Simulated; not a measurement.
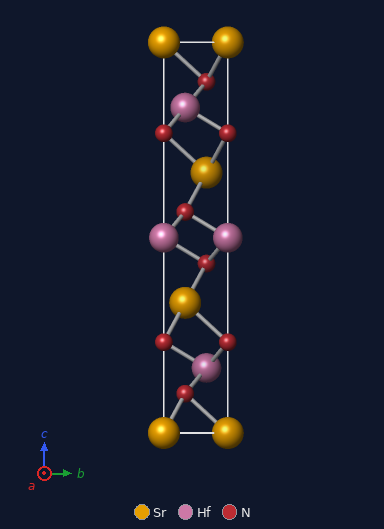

Shown here is a ball-and-stick view of the crystal, taken along the a axis. The parallelepiped is the conventional unit cell.

The cell is given by a = 3.357 Å, b = 3.357 Å, c = 17.766 Å, α = 90.00°, β = 90.00°, γ = 120.00°.

The composition is SrHfN2.

> To which lattice type does it belong?

Rhombohedral (trigonal R) lattice; the crystal system is trigonal.

> Is the bonded network molecular, chain-like, layered or three-dimensional?

With all bonds counted the structure is a three-dimensional framework. Leaving out the bonds to Sr, what remains is HfN2 layers parallel to (001).

The initial geometry was a structure listed in the Materials Project. Earlier steps of the study may have refined or changed the cell and positions. It went into a calculation with the program.

The PBE single point behind this (4 atoms in its input) needed 14 s of wall time on one thread (processor not recorded). The program was a development build.
